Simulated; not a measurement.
Here is a crystal structure:

Space group R3m:H (No. 160). a = 4.229 Å, b = 4.229 Å, c = 20.702 Å, α = 90.00°, β = 90.00°, γ = 120.00°
```json
{"atom": "In", "site": "3a", "symmetry": "3m", "x": "0.3333", "y": "0.6667", "z": "0.0418"}
{"atom": "Ga", "site": "3a", "symmetry": "3m", "x": "0.6667", "y": "0.3333", "z": "0.2085"}
{"atom": "As", "site": "3a", "symmetry": "3m", "x": "0.6667", "y": "0.3333", "z": "0.3286"}
{"atom": "As", "site": "3a", "symmetry": "3m", "x": "0.3333", "y": "0.6667", "z": "0.1711"}
```

> Characterise the structure given above.

The formula is InGaAs2. The atoms follow space group R3m (No. 160); the Bravais lattice is rhombohedral (trigonal R). The cell holds 12 atoms (3 In, 3 Ga, 6 As), Z = 3. The polyhedra are GaAs4 tetrahedra and InAs4 tetrahedra; they share corners. Each In atom has four As in a tetrahedral arrangement at 2.62 to 2.68 Å around it. Ga is linked to four As in a tetrahedral arrangement at 2.48 to 2.56 Å. As takes two kinds of site: 3a with three In and one Ga in a tetrahedral arrangement (2.62 Å to In, 2.48 Å to Ga); 3a with three Ga and one In in a tetrahedral arrangement (2.56 Å to Ga, 2.68 Å to In). The bonds build a three-dimensional framework.

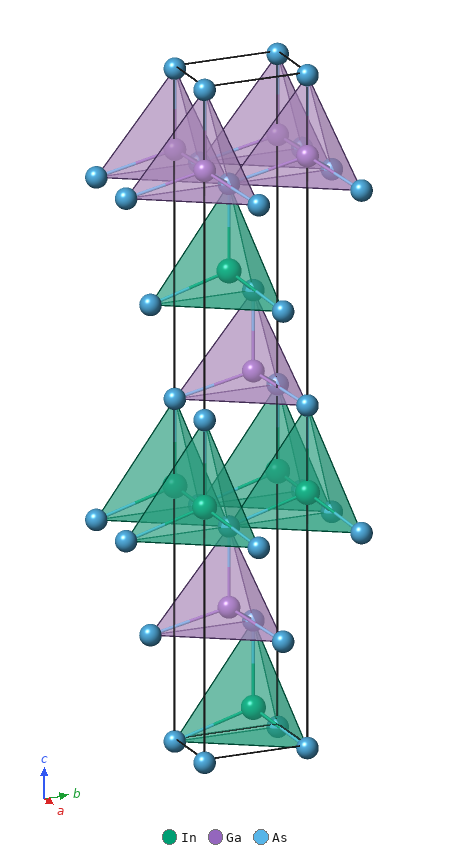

Drawn in the polyhedral manner and seen slightly off an axis. One conventional unit cell is outlined, and atoms on its boundary appear in each equivalent place. Some neighbours outside the box are added.

It goes back to a structure listed in the Materials Project. Earlier steps of the study, as a rule a relaxation of our own, may have changed the cell and positions, so they can lie some per cent off the listed ones. An electronic-structure calculation with the program was run on it.

Run time: the PBEsol single point behind this (4 atoms in its input) took 40 s (wall time) on one thread of virtual AMD Turin (Zen 5), with a peak memory of 0.63 GiB. The command was `dft run input.yaml --threads 1 --pin off --max-ram 2560MiB --backend cpu --events-out ev --progress --plain --runs-dir out`. The host was shared, and the program was a development build.
